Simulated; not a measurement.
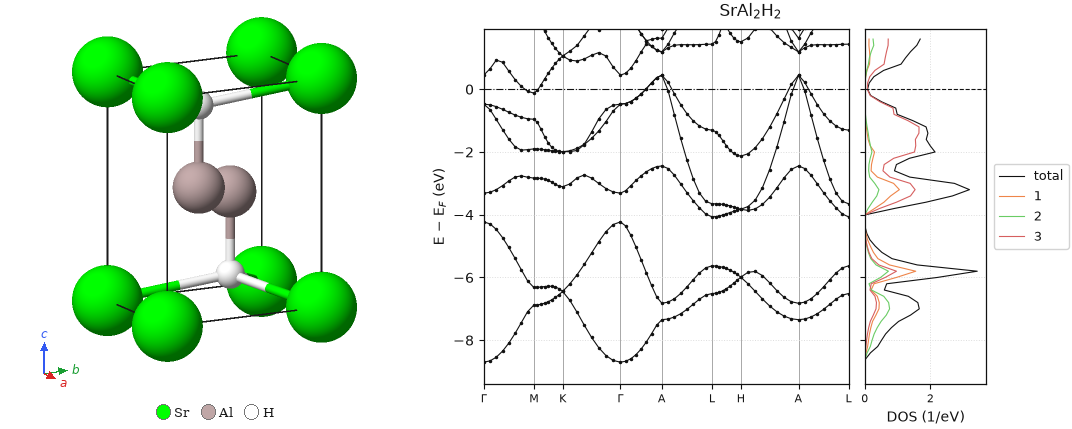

Band structure and density of states, beside the structure. Energies are counted from the Fermi level. The path runs straight from each named point to the next. The partial curves are projected on Löwdin-orthogonalised atomic shells.

Structure: SrAl₂H₂, space group P-3m1 (No. 164), 5 atoms in the cell; a = 4.53 Å, b = 4.53 Å, c = 4.72 Å, α = 90.00°, β = 90.00°, γ = 120.00°.

DFT, PBE, PAW with the program's default frozen-core files, scalar-relativistic, no spin polarisation, 5×5×4 k mesh, 420 eV cutoff, Fermi-Dirac smearing of 0.03 eV.

The numbered curves are projections. Which is which? The candidates: Al 3p, Al 3s, H 1s.

1 is H 1s; 2 is Al 3s; 3 is Al 3p.

Is there a gap at the Fermi level?

A metal: 3 bands cross the Fermi level along this path.

Cost: the run behind this (5 atoms in its input) took 67 s (wall time) on 2 threads (processor not recorded). The program was a development build.
